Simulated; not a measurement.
# WSe$_{2}$: geometry relaxation (part 2 of 2)

WSe$_{2}$ (slab, 12 atoms in the cell); DFT PBE+D3(BJ), scalar-relativistic, plane waves, PAW, no spin polarisation; cutoff 420 eV, 9×9×1 k-mesh, Gaussian smearing of 0.05 eV. The structure derives from an entry of the Crystallography Open Database. The input holds or restrains some coordinates. It belongs to a series of runs on one base structure; here: clean slab, lower half held.

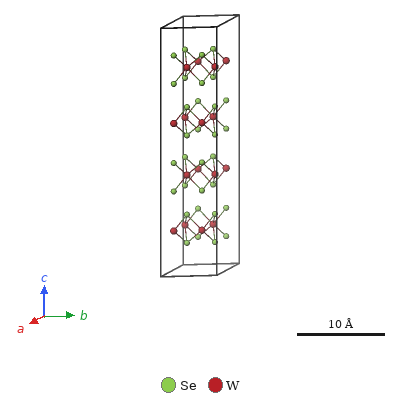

**Figure 1.** The geometry at step 3 of the log (ball-and-stick view of the 2 × 2 repeat of the cell, with the vacuum cut short, seen slightly off an axis).

### Output, continued
```
Fermi energy:    7.465537 eV
Dipole field:    D = -0.000058 V/Å  (p = -0.000118 e·Å, saw-weighted, corrected)
Work function:   Φ+ = 4.2365 eV   Φ− = 4.2342 eV
Levels:          The Fermi level and band energies are counted from a zero that moves with the ramp; work functions are not
--- Per-component energies (eV) ---
  E_band       = -4473.290285
  E_kinetic    = 2759.052793
  E_local      = -304461.848910  (includes V_loc(G=0)·N_el)
  E_nonlocal   = -4759.468439
  E_hartree    = 151244.248660
  E_xc         = -1906.541719
  E_vxc        = -1747.715409  (∫ρ·V_xc dr)
  E_paw        = -49542.231537  (= ΣΔE_a)
  E_vpaw       = 1248.179927  (= ΣTr[D̂ρ^β])
  E_aug_tail   = -0.005005  (compensation charges beyond the density's cutoff)
  E_efield     = 0.000000  (sawtooth field / dipole correction)
  E_vefield    = 0.000017  (∫n·V_field dr)
  E_ewald      = 121368.410292
  E_disp       = -5.278706  (pairwise vdW)
  E_smearing   = -0.000000  (= −TS)
  E_closure    = 0.000000  (closes the sum)
  Σ components = -85303.662572   (vs F -85303.662572, Δ=0.00e0)
--- Forces (eV/Å), atoms counted from 1 ---
  atom   1  Se     0.00000000     0.00000000    -0.03152149
  atom   2  W      0.00000000    -0.00000000     0.00939480
  atom   3  Se     0.00000000     0.00000000     0.01857094
  atom   4  Se     0.00000000    -0.00000000     0.00192448
  atom   5  W      0.00000000     0.00000000     0.00083391
  atom   6  Se     0.00000000    -0.00000000     0.00026067
  atom   7  Se     0.00000000     0.00000000    -0.00134766
  atom   8  W      0.00000000    -0.00000000    -0.00026178
  atom   9  Se     0.00000000     0.00000000     0.00040415
  atom  10  Se     0.00000000    -0.00000000     0.00480477
  atom  11  W      0.00000000     0.00000000     0.00131630
  atom  12  Se     0.00000000    -0.00000000    -0.00432084
  max |Σ_I F_I| component: 5.83e-5 eV/Å
--- Band table (eV; the first three rows and the last of 12) ---
  k-point 0: bands = ["-67.3079", "-67.3079", "-67.3046", "-67.3044", "-40.9209", "-40.9209", "-40.9209", "-40.9209", "-40.9203", "-40.9203", "-40.9202", "-40.9202", "-40.9125", "-40.9125", "-40.9104", "-40.9104", "-40.8946", "-40.8946", "-40.8938", "-40.8938", "-40.8936", "-40.8936", "-40.8927", "-40.8927", "-40.8926", "-40.8926", "-40.8924", "-40.8924", "-40.8853", "-40.8853", "-40.8834", "-40.8834", "-40.8827", "-40.8826", "-40.8807", "-40.8805", "-40.8739", "-40.8721", "-40.8619", "-40.8619", "-40.8601", "-40.8601", "-40.8484", "-40.8467", "-31.6013", "-31.6012", "-31.5977", "-31.5973", "-31.4589", "-31.4589", "-31.4588", "-31.4588", "-31.4542", "-31.4542", "-31.4533", "-31.4533", "-8.3696", "-8.2881", "-8.1847", "-8.1069", "-7.2018", "-7.0491", "-6.8933", "-6.7866", "-0.2058", "0.0843", "0.4739", "0.8204", "3.3928", "3.9669", "4.3217", "4.3217", "4.3317", "4.3317", "4.3435", "4.3435", "4.3530", "4.3530", "4.6848", "5.4208", "5.4374", "5.4374", "5.4625", "5.4625", "5.4876", "5.4876", "5.4988", "5.4988", "5.9166", "6.4727", "6.7635", "6.9084", "9.5847", "9.5847", "9.5910", "9.5910", "9.6090", "9.6090", "9.6520", "9.6520", "9.6980", "9.6980", "9.7663", "9.7663", "9.8328", "9.8328", "9.8775", "9.8775", "11.0666", "11.1036", "11.6281"]
  k-point 1: bands = ["-67.3067", "-67.3067", "-67.3033", "-67.3031", "-40.9208", "-40.9208", "-40.9204", "-40.9204", "-40.9203", "-40.9203", "-40.9198", "-40.9197", "-40.9125", "-40.9119", "-40.9104", "-40.9099", "-40.8946", "-40.8941", "-40.8939", "-40.8939", "-40.8938", "-40.8937", "-40.8930", "-40.8928", "-40.8927", "-40.8926", "-40.8925", "-40.8921", "-40.8855", "-40.8853", "-40.8836", "-40.8834", "-40.8825", "-40.8823", "-40.8805", "-40.8803", "-40.8737", "-40.8718", "-40.8621", "-40.8620", "-40.8603", "-40.8602", "-40.8482", "-40.8464", "-31.5954", "-31.5954", "-31.5919", "-31.5915", "-31.4875", "-31.4875", "-31.4828", "-31.4819", "-31.4655", "-31.4655", "-31.4608", "-31.4599", "-8.1823", "-8.1018", "-7.9990", "-7.9210", "-7.0956", "-6.9482", "-6.7997", "-6.6990", "0.0330", "0.3172", "0.7041", "1.0551", "3.2204", "3.7250", "3.7682", "3.7866", "3.8059", "3.8141", "4.2726", "4.4953", "4.5105", "4.5268", "4.5357", "4.6095", "5.1265", "5.1558", "5.1846", "5.1981", "5.3502", "5.3732", "5.4640", "5.7425", "5.9419", "6.3667", "6.5319", "6.6044", "9.0911", "9.1410", "9.2197", "9.2764", "9.2892", "9.4021", "9.4067", "9.4124", "9.4196", "9.4817", "9.5784", "9.6602", "9.8757", "9.9334", "9.9750", "9.9938", "11.4403", "11.4956", "12.3102"]
  k-point 2: bands = ["-67.3035", "-67.3035", "-67.3002", "-67.2999", "-40.9208", "-40.9207", "-40.9205", "-40.9204", "-40.9190", "-40.9189", "-40.9184", "-40.9184", "-40.9125", "-40.9106", "-40.9105", "-40.9085", "-40.8946", "-40.8942", "-40.8941", "-40.8941", "-40.8939", "-40.8938", "-40.8935", "-40.8929", "-40.8927", "-40.8926", "-40.8926", "-40.8907", "-40.8860", "-40.8855", "-40.8841", "-40.8836", "-40.8818", "-40.8817", "-40.8797", "-40.8796", "-40.8730", "-40.8711", "-40.8627", "-40.8622", "-40.8609", "-40.8604", "-40.8475", "-40.8458", "-31.5805", "-31.5805", "-31.5770", "-31.5766", "-31.5595", "-31.5595", "-31.5548", "-31.5537", "-31.4823", "-31.4823", "-31.4776", "-31.4767", "-7.6620", "-7.5861", "-7.4872", "-7.4105", "-6.8014", "-6.6705", "-6.5442", "-6.4615", "0.6508", "0.9055", "1.2651", "1.6109", "2.5738", "2.6076", "2.6405", "2.7023", "2.7790", "3.1247", "3.3895", "3.5019", "4.5006", "4.5330", "4.5698", "4.5905", "4.8117", "4.9214", "4.9359", "4.9690", "4.9982", "5.0112", "5.1430", "5.4282", "5.7306", "5.8203", "5.8438", "5.8490", "8.3381", "8.5151", "8.7592", "8.9956", "9.0083", "9.0777", "9.1790", "9.2138", "9.2572", "9.4536", "9.6641", "9.8259", "10.3453", "10.4471", "10.5497", "10.6174", "12.1081", "12.1588", "13.0067"]
  k-point 11: bands = ["-67.2958", "-67.2958", "-67.2925", "-67.2923", "-40.9191", "-40.9191", "-40.9179", "-40.9178", "-40.9177", "-40.9176", "-40.9175", "-40.9174", "-40.9103", "-40.9095", "-40.9082", "-40.9075", "-40.8958", "-40.8955", "-40.8948", "-40.8948", "-40.8940", "-40.8937", "-40.8937", "-40.8936", "-40.8924", "-40.8917", "-40.8904", "-40.8897", "-40.8869", "-40.8863", "-40.8850", "-40.8844", "-40.8803", "-40.8803", "-40.8780", "-40.8780", "-40.8715", "-40.8696", "-40.8635", "-40.8631", "-40.8617", "-40.8612", "-40.8460", "-40.8442", "-31.6398", "-31.6397", "-31.6350", "-31.6338", "-31.6132", "-31.6131", "-31.6084", "-31.6074", "-31.5446", "-31.5446", "-31.5411", "-31.5408", "-5.8965", "-5.8964", "-5.8753", "-5.8689", "-5.8153", "-5.8153", "-5.7840", "-5.7787", "1.0804", "1.1457", "1.2261", "1.2463", "1.2464", "1.2839", "1.2977", "1.3036", "2.0678", "2.1737", "2.2782", "2.3454", "2.6000", "2.6014", "2.8137", "2.8160", "3.1763", "3.1767", "3.4438", "3.4439", "4.2101", "4.2107", "4.3362", "4.3370", "6.4950", "6.5678", "6.6613", "6.7356", "8.3282", "8.3283", "8.3357", "8.3419", "8.8235", "9.1445", "9.5554", "9.9165", "10.0345", "10.0352", "10.1345", "10.1375", "11.3858", "11.3863", "11.5877", "11.5910", "12.4972", "12.6591", "12.6663"]
--- Relaxed structure (5 steps of the walk, 3 accepted, 0 SCFs on fresh bases) ---
  F+E_penalty+E_count = -85303.66257208 eV   max|allowed force component| = 4.805e-3 eV/Å
  atoms:
    - { symbol: Se, position: [0.33333333333333326, 0.6666666666666666, 0.21490879499999999] }
    - { symbol: W, position: [0.6666666666666666, 0.3333333333333333, 0.25749543439999995] }
    - { symbol: Se, position: [0.33333333333333326, 0.6666666666666666, 0.30008207379999996] }
    - { symbol: Se, position: [0.6666666666666666, 0.3333333333333333, 0.37657850539999993] }
    - { symbol: W, position: [0.33333333333333326, 0.6666666666666666, 0.41916514479999994] }
    - { symbol: Se, position: [0.6666666666666666, 0.3333333333333333, 0.4617517841999999] }
    - { symbol: Se, position: [0.33333333333333326, 0.6666666666666666, 0.538278947971271] }
    - { symbol: W, position: [0.6666666666666666, 0.3333333333333333, 0.5808640672264348] }
    - { symbol: Se, position: [0.33333333333333326, 0.6666666666666666, 0.6234494760459662] }
    - { symbol: Se, position: [0.6666666666666666, 0.3333333333333333, 0.7000111974081211] }
    - { symbol: W, position: [0.33333333333333326, 0.6666666666666666, 0.7426324551729173] }
    - { symbol: Se, position: [0.6666666666666666, 0.3333333333333333, 0.7852725915957136] }
```

### Trajectory as extended XYZ (Å, eV, eV/Å), 5 frames, from step=1 to step=5
```
12
Lattice="3.2790 0.0000 0.0000 -1.6395 2.8397 0.0000 0.0000 0.0000 39.5517" Properties=species:S:1:pos:R:3:forces:R:3 step=1 energy=-85303.66252
Se    0.0000    1.8931    8.5000    0.0000   0.0000  -0.0316
W     1.6395    0.9466   10.1844    0.0000   0.0000   0.0092
Se    0.0000    1.8931   11.8687    0.0000   0.0000   0.0186
Se    1.6395    0.9466   14.8943    0.0000   0.0000   0.0020
W     0.0000    1.8931   16.5787    0.0000   0.0000   0.0008
Se    1.6395    0.9466   18.2630    0.0000   0.0000  -0.0004
Se    0.0000    1.8931   21.2886    0.0000   0.0000   0.0004
W     1.6395    0.9466   22.9730    0.0000   0.0000  -0.0008
Se    0.0000    1.8931   24.6574    0.0000   0.0000  -0.0020
Se    1.6395    0.9466   27.6829    0.0000   0.0000  -0.0186
W     0.0000    1.8931   29.3673    0.0000   0.0000  -0.0092
Se    1.6395    0.9466   31.0517    0.0000   0.0000   0.0316
12
Lattice="3.2790 0.0000 0.0000 -1.6395 2.8397 0.0000 0.0000 0.0000 39.5517" Properties=species:S:1:pos:R:3:forces:R:3 step=2 energy=-85303.66244 accepted=F
Se    0.0000    1.8931    8.5000    0.0000   0.0000  -0.0315
W     1.6395    0.9466   10.1844    0.0000   0.0000   0.0094
Se    0.0000    1.8931   11.8687    0.0000   0.0000   0.0186
Se    1.6395    0.9466   14.8943    0.0000   0.0000   0.0021
W     0.0000    1.8931   16.5787    0.0000   0.0000  -0.0005
Se    1.6395    0.9466   18.2630    0.0000   0.0000  -0.0045
Se    0.0000    1.8931   21.2808    0.0000   0.0000   0.0015
W     1.6395    0.9466   22.9650    0.0000   0.0000   0.0026
Se    0.0000    1.8931   24.6492    0.0000   0.0000   0.0100
Se    1.6395    0.9466   27.6926    0.0000   0.0000   0.0192
W     0.0000    1.8931   29.3795    0.0000   0.0000   0.0088
Se    1.6395    0.9466   31.0679    0.0000   0.0000  -0.0357
12
Lattice="3.2790 0.0000 0.0000 -1.6395 2.8397 0.0000 0.0000 0.0000 39.5517" Properties=species:S:1:pos:R:3:forces:R:3 step=3 energy=-85303.66252
Se    0.0000    1.8931    8.5000    0.0000   0.0000  -0.0315
W     1.6395    0.9466   10.1844    0.0000   0.0000   0.0094
Se    0.0000    1.8931   11.8687    0.0000   0.0000   0.0186
Se    1.6395    0.9466   14.8943    0.0000   0.0000   0.0019
W     0.0000    1.8931   16.5787    0.0000   0.0000   0.0007
Se    1.6395    0.9466   18.2630    0.0000   0.0000  -0.0004
Se    0.0000    1.8931   21.2886    0.0000   0.0000   0.0004
W     1.6395    0.9466   22.9730    0.0000   0.0000  -0.0006
Se    0.0000    1.8931   24.6574    0.0000   0.0000  -0.0020
Se    1.6395    0.9466   27.6829    0.0000   0.0000  -0.0185
W     0.0000    1.8931   29.3673    0.0000   0.0000  -0.0094
Se    1.6395    0.9466   31.0517    0.0000   0.0000   0.0315
12
Lattice="3.2790 0.0000 0.0000 -1.6395 2.8397 0.0000 0.0000 0.0000 39.5517" Properties=species:S:1:pos:R:3:forces:R:3 step=4 energy=-85303.66245 accepted=F
Se    0.0000    1.8931    8.5000    0.0000   0.0000  -0.0315
W     1.6395    0.9466   10.1844    0.0000   0.0000   0.0094
Se    0.0000    1.8931   11.8687    0.0000   0.0000   0.0186
Se    1.6395    0.9466   14.8943    0.0000   0.0000   0.0021
W     0.0000    1.8931   16.5787    0.0000   0.0000  -0.0003
Se    1.6395    0.9466   18.2630    0.0000   0.0000  -0.0042
Se    0.0000    1.8931   21.2814    0.0000   0.0000   0.0014
W     1.6395    0.9466   22.9656    0.0000   0.0000   0.0022
Se    0.0000    1.8931   24.6499    0.0000   0.0000   0.0093
Se    1.6395    0.9466   27.6918    0.0000   0.0000   0.0195
W     0.0000    1.8931   29.3787    0.0000   0.0000   0.0092
Se    1.6395    0.9466   31.0671    0.0000   0.0000  -0.0356
12
Lattice="3.2790 0.0000 0.0000 -1.6395 2.8397 0.0000 0.0000 0.0000 39.5517" Properties=species:S:1:pos:R:3:forces:R:3 step=5 energy=-85303.66257
Se    0.0000    1.8931    8.5000    0.0000   0.0000  -0.0315
W     1.6395    0.9466   10.1844    0.0000   0.0000   0.0094
Se    0.0000    1.8931   11.8687    0.0000   0.0000   0.0186
Se    1.6395    0.9466   14.8943    0.0000   0.0000   0.0019
W     0.0000    1.8931   16.5787    0.0000   0.0000   0.0008
Se    1.6395    0.9466   18.2630    0.0000   0.0000   0.0003
Se    0.0000    1.8931   21.2898    0.0000   0.0000  -0.0013
W     1.6395    0.9466   22.9741    0.0000   0.0000  -0.0003
Se    0.0000    1.8931   24.6585    0.0000   0.0000   0.0004
Se    1.6395    0.9466   27.6866    0.0000   0.0000   0.0048
W     0.0000    1.8931   29.3723    0.0000   0.0000   0.0013
Se    1.6395    0.9466   31.0588    0.0000   0.0000  -0.0043
```

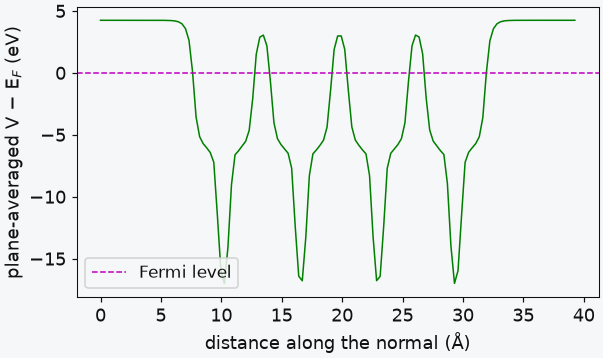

**Figure 2.** Plane average of the electrostatic potential energy of an electron across the cell, from the Fermi level. The vacuum level lies 4.24 eV above the Fermi level.

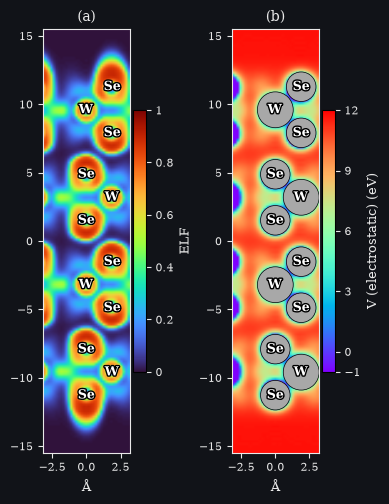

**Figure 3.** (a) electron localisation function; (b) electrostatic potential (local pseudopotential plus Hartree) felt by an electron on the (110) plane of the calculation cell, a cut from vacuum to vacuum. Grey discs, where drawn, cover atomic cores. Atoms in the plane: Se and W. W–Se (2.53 Å): the ELF is about 0.55 at the midpoint. The strong features right at W lie inside the PAW spheres (semicore, d or f shells) and say nothing about bonding. In a PAW calculation such maps are meaningful between the atoms, not at the nuclei.

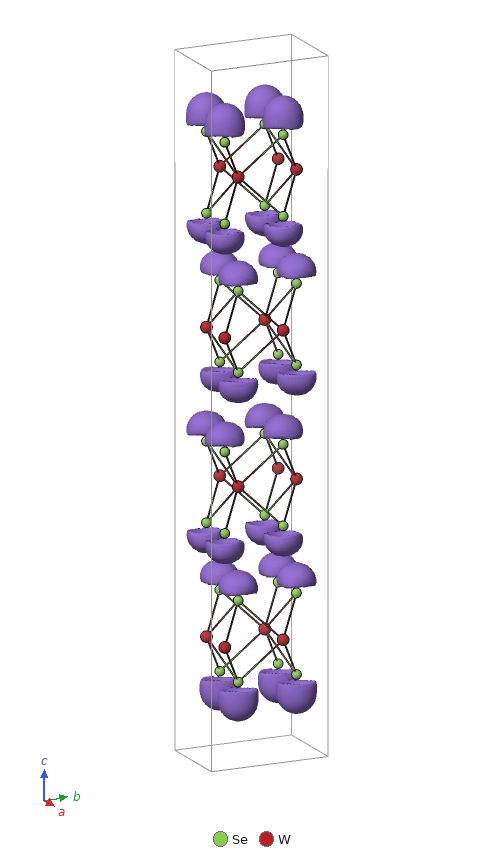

**Figure 4.** Isosurface of the ELF at 0.8 (purple), seen slightly off an axis. Core shells and regions of very low density are left out. Sticks mark near contacts. Along the contacts the grid gives the following. W–Se (2.53 Å): the ELF is about 0.55 at the midpoint.

The run was set up as follows.

### The input
```yaml
crystal:
  lattice:
    - [3.2790275646, 0.0, 0.0]
    - [-1.6395137823, 2.8397211706, 0.0]
    - [0.0, 0.0, 39.5516618971]
  atoms:
    - { symbol: Se, position: [0.3333333333, 0.6666666667, 0.214908795] }
    - { symbol: W, position: [0.6666666667, 0.3333333333, 0.2574954344] }
    - { symbol: Se, position: [0.3333333333, 0.6666666667, 0.3000820738] }
    - { symbol: Se, position: [0.6666666667, 0.3333333333, 0.3765785054] }
    - { symbol: W, position: [0.3333333333, 0.6666666667, 0.4191651448] }
    - { symbol: Se, position: [0.6666666667, 0.3333333333, 0.4617517842] }
    - { symbol: Se, position: [0.3333333333, 0.6666666667, 0.5382482158] }
    - { symbol: W, position: [0.6666666667, 0.3333333333, 0.5808348552] }
    - { symbol: Se, position: [0.3333333333, 0.6666666667, 0.6234214946] }
    - { symbol: Se, position: [0.6666666667, 0.3333333333, 0.6999179262] }
    - { symbol: W, position: [0.3333333333, 0.6666666667, 0.7425045656] }
    - { symbol: Se, position: [0.6666666667, 0.3333333333, 0.785091205] }
basis:
  ecutwfc: 420
kpoints:
  mp_grid: { grid: [9, 9, 1] }
hamiltonian:
  xc: pbe
  dispersion: d3bj
scf:
  occupations: { method: gaussian, width: 0.05 }
output:
  forces: true
  eigenvalues: true
  write_density: true
  write_potential: true
  elf: true
  volumetric_format: npy
relax:
  adjacent_minimum: "off"
  f_tol: 0.03
  max_steps: 70
  constraints: [{ sites: [0, 1, 2, 3, 4, 5] }]
efield:
  axis: 3
  dipole_correction: true
  ramp_width: 0.04
```

Launched with:
```bash
dft run input.yaml --threads 4 --pin off --max-ram 10240MiB --backend cpu --events-out ev --progress --plain --runs-dir out
```

### Key numbers

| quantity | value |
| --- | --- |
| outcome | converged under the restraints of the input |
| electrons treated | 184 |
| free energy | −85303.6626 eV |
| vacuum level above the Fermi level, top face | 4.24 eV |
| vacuum level above the Fermi level, bottom face | 4.23 eV |
| Fermi energy | 7.466 eV |
| gap on the k-point mesh | 1.12 eV |
| final volume | 368.29 Å³ |
| vacuum level above the Fermi level (upper face) | 4.24 eV |
| largest force (length of the vector) at the end, held atoms and coordinates included | 0.032 eV/Å |
| hardware | 4 threads of Arm Neoverse V1, 24 GiB of memory available, shared host |
| wall time | 94 s (CPU time 6.1 min) |
| peak memory | 1.3 GiB |

### Remarks

Warnings of the run: the exchange-correlation potential is rough where the density is thin. Spin–orbit coupling is left out, which matters for W.
